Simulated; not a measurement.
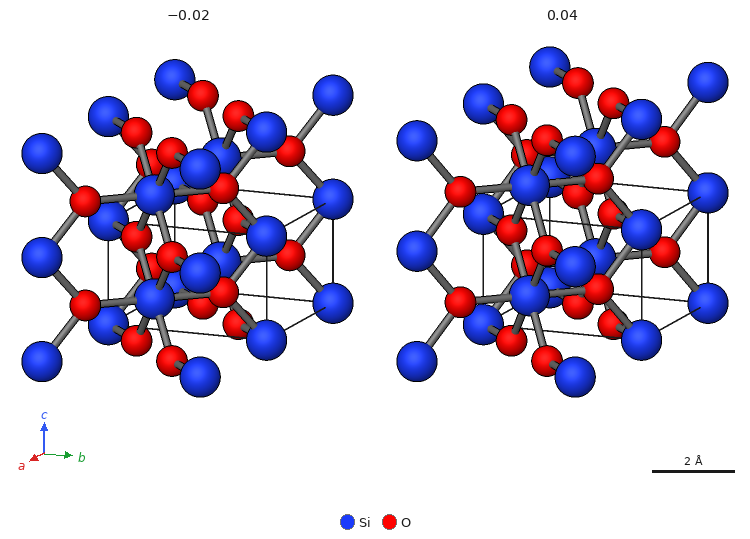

Solid SiO2 (set up in P4_2/mnm), held at several strains, with the atoms relaxed (per unit of the tabulated number the cell is strained by 1.0 along c). The picture shows the first and the last member. The picture is a ball-and-stick view of the cell of the calculation, repeated 2 × 1 × 2 with one cell outlined, seen slightly off an axis.

Computed with an electronic-structure code: PBE, built-in PAW. Settings: plane-wave cutoff 420 eV; k-point mesh 5 × 5 × 8; occupations fermi-dirac; smearing width 0.05 eV; no spin polarisation; atoms relaxed in a fixed cell; force threshold 0.01 eV/Å.

```tsv
strain	energy (meV/atom)
−0.02	6.77
−0.01	?
0	0.00
0.01	1.95
0.02	7.11
0.04	26.08
```

Estimate the missing row from the others, and compare with the calculation.

A parabola through three neighbouring rows (−0.02, 0, 0.01) gives, with Lagrange weights, (0.3333)(6.77) + (1.0000)(0.00) + (−0.3333)(1.95) = 1.61 meV/atom. The calculation gives 1.50 meV/atom. The estimate is 0.11 meV/atom too high. From the first member to the last: O–Si 1.755 → 1.818 Å.

The whole series:

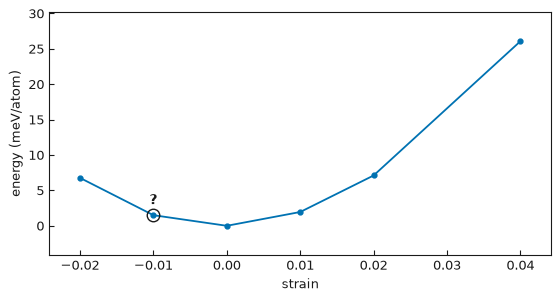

Whether another phase lies lower wasn't checked.

Run times: 6 timed runs behind this (PBE relaxation; inputs of 6 atoms) took 1.5 to 2.3 s of wall time each (median 1.6 s), on 2 threads of Arm Neoverse V2. Launch command: `dft run input.yaml --threads 2 --pin off --max-ram 5632MiB --backend cpu --events-out ev --progress --plain --runs-dir out`. The hosts were shared with other jobs. The program was a development build.
